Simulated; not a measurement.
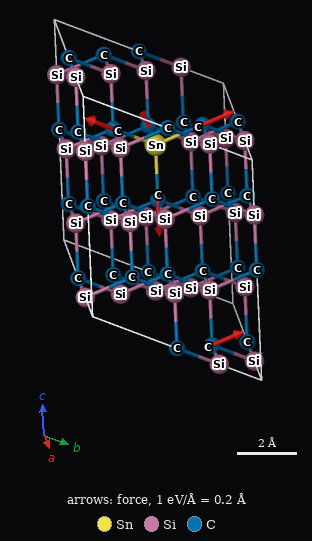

Starting geometry of a defect cell of composition Si15SnC16 with the computed forces as red arrows. A ball-and-stick model of the cell of the calculation (origin shifted), seen from a free direction.

Method: DFT PBE, scalar-relativistic, plane waves, PAW. Set-up: plane-wave cutoff 420 eV; k-point mesh 2 × 2 × 2; occupations gaussian; smearing width 0.02 eV; mesh shifted by (0.5, 0.5, 0.5); no spin polarisation; atoms relaxed in a fixed cell; force threshold 0.03 eV/Å; at most 40 steps.

Is this structure relaxed? If not, where do the atoms go?

It isn't relaxed: the largest force vector, on C atoms, is 6.44 eV/Å. The atoms end up moving mostly along the starting forces (cosine between the two patterns 0.94). The largest moves, 0.20 Å, are those of C atoms. Largest moves by element: C 0.20 Å, Si 0.04 Å. Sn stays in place. The lattice vectors keep their values. Among the contacts that change: C–Sn 1.896 → 2.096 Å, C–Si 1.896 → 1.861 Å, C–Si 1.896 → 1.901 Å. Among the angles between lasting bonds that change: C–Si–C 109.5° → 104.6°, Sn–C–Si 109.5° → 104.7°, Si–C–Si 109.5° → 113.8°. Over 3 geometry steps the energy falls by 2.325 eV per cell of the calculation. The largest force component goes from 3.7 to 0.012 eV/Å. Cost: 8.1 s on 8 threads of Arm Neoverse V1, with other jobs on the host, peak memory 0.72 GiB.

Limits of the set-up: the periodic images lie only 7.6 Å apart, so the values are limited by the cell's size.
